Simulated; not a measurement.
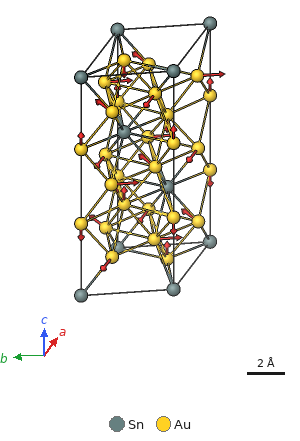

Lattice vibrations of crystalline SnAu5, space group R32 (No. 155), at the zone centre. The optical levels lie at 43 (×2), 60, 62 (×2), 64, 91 (×2), 108 (×2), 116, 122, 124 (×2), 148 cm⁻¹. One mode is drawn. The red arrows give the relative displacements of the atoms. The picture is a ball-and-stick view of the conventional cell (3 times the calculation's cell), seen from a free direction. Lengths and directions refer to the drawn axes.

Method: DFT LDA, scalar-relativistic, plane waves, PAW. (plane-wave cutoff 420 eV; k-point mesh 12 × 12 × 12; occupations fermi dirac; smearing width 0.15 eV; no spin polarisation)

The frequencies depend somewhat on the k-mesh and the smearing.

**Which of these frequencies is the drawn mode's?**

The level at 122 cm⁻¹. This is the A₁ mode, optical level 8 of 10, counted from below, Raman-active by symmetry. The Sn atoms stay at rest; atoms of one kind move against one another, with no net shift of any sublattice.

Time and hardware: the LDA phonon run behind this took 23 min on 4 threads of Intel Xeon 6975P-C (Granite Rapids), with a peak memory of 11 GiB. The host was shared with other jobs. The program was a development build.
